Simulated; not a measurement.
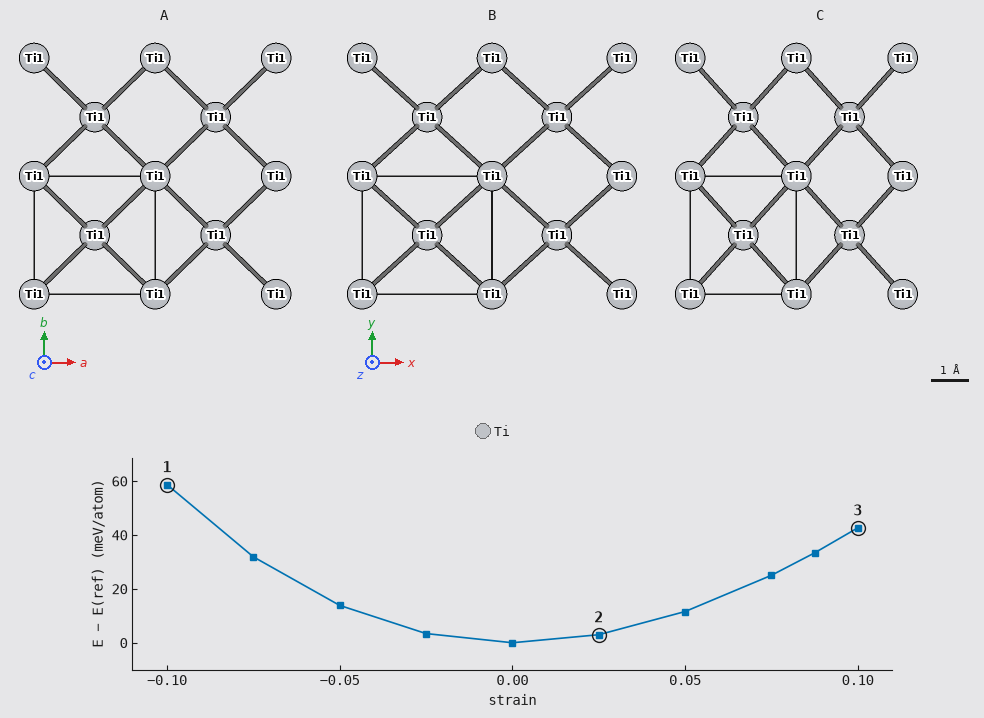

Energy scan for a crystal of Ti (Im-3m), in which the cell is strained along x alone, with the atoms kept at their fractional coordinates. x, y and z are the Cartesian axes of the input. The frames are shuffled; the numbered points of the plot belong to them. The picture is a ball-and-stick view of the conventional cell (2 times the calculation's cell), repeated 2 × 2 × 2 with one cell outlined, seen along the c axis. Lengths and directions refer to the drawn axes.

Level of theory: DFT PBEsol, scalar-relativistic, plane waves, PAW. (plane-wave cutoff 420 eV; k-point mesh 26 × 26 × 26; occupations gaussian; smearing width 0.15 eV; no spin polarisation). Energies (free energies at the smearing named) are counted from the relaxed crystal.

> Match the frames to the points.

Point 1 is frame C (the strain −0.10, 58.7 meV/atom); 2 is frame A (the strain 0.025, 3.0 meV/atom); 3 is frame B (the strain 0.10, 42.6 meV/atom). The lowest computed point lies at the strain 0.00 (0.0 meV/atom). At the ends of the scan the energy is 58.7 meV/atom (−0.10) and 42.6 meV/atom (0.10). The distortion takes the space group from Im-3m to I4/mmm. At the strain −0.10 the cell of the drawing goes a 3.210 → 2.889 Å.

Time and hardware: 10 of the runs behind this (PBEsol single point) took 2.8 to 12 s of wall time each (median 11 s), on 1 to 2 threads of Intel Xeon Platinum 8375C (Ice Lake) or virtual AMD Turin (Zen 5). The hosts were shared, so the times are rough. The program was a development build.
